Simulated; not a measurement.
Band edges of a PbS monolayer (space group of the slab cell Cmme).

The calculation's input:

```yaml
crystal:
  lattice:
    - [2.9, -2.9405, 0.0]
    - [2.9, 2.9405, 0.0]
    - [0.0, 0.0, 16.19382594]
  atoms:
    - { symbol: Pb, position: [0.25, 0.75, 0.59861246] }
    - { symbol: Pb, position: [0.75, 0.25, 0.40138754] }
    - { symbol: S, position: [0.75, 0.25, 0.57129483] }
    - { symbol: S, position: [0.25, 0.75, 0.42870517] }
basis:
  ecutwfc: 420
kpoints:
  mp_grid: { grid: [16, 16, 1] }
hamiltonian:
  xc: pbe
scf:
  occupations: { method: gaussian, width: 0.05 }
output:
  forces: true
  eigenvalues: true
  eigenstates:
    nscf_kmesh: { grid: [44, 44, 1] }
    top_band: c6
    de_dk: true
    localisation: true
checkpoint:
  write: ck
  compress: false
  write_wavefunctions: false
  write_every: 100000
```

Run with:

```sh
dft run input.yaml --threads 1 --pin off --max-ram 3072MiB --backend cpu --events-out ev --progress --plain --runs-dir out
```

These are results of an electronic-structure code, DFT PBE, scalar-relativistic, plane waves, PAW; levels and slopes on a dense k mesh at the converged density, not measurements. No spin polarisation. Mesh 44×44×1, interpolated with the band slopes. The geometry was not relaxed (largest force 0.4 eV/Å).

Masses come from a second pass at points close to the extrema; at the energies drawn a band may no longer be parabolic.

The gap is indirect, 1.29 eV at this level of theory (semilocal functionals give gaps that are too small, and can reorder valleys that lie close). It is nearly direct: the smallest vertical gap, at Γ, is only 1.31 eV, so the kind of gap isn't settled at this level. Another valley lies within 0.05 eV of an edge.

Valence band: four equivalent maxima on the Γ–S line, principal masses 0.16 and 0.26 mₑ; one maximum at Γ, 0.03 eV below the edge, principal masses 1.21 and 1.29 mₑ; two equivalent maxima on the Σ₀–Γ line, 0.32 eV below the edge, principal masses 0.18 and 3.05 mₑ. Band 20 forms the valence edge.
Conduction band: one minimum at Γ, mass 0.95 mₑ in all directions; four equivalent minima on the Γ–S line, 0.50 eV above the edge, principal masses 0.16 and 0.20 mₑ; two equivalent minima on the Γ–Y line, 0.53 eV above the edge, principal masses 0.18 and 1.85 mₑ; two equivalent minima on the Σ₀–Γ line, 0.60 eV above the edge, principal masses 0.17 and 1.79 mₑ. Band 21 forms the conduction edge.

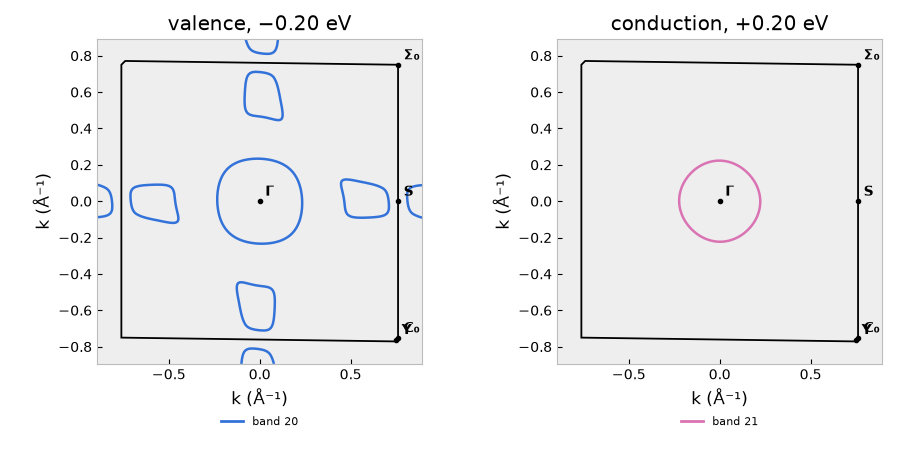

Constant-energy contours near the two band edges, measured from each edge.

Spin-orbit coupling, left out here, can change the gap, its kind, the place of the band edges and the masses, since the compound holds Pb.

Cost: 3.4 min on 1 thread of Arm Neoverse V1 (shared host), peak memory 1.8 GiB.
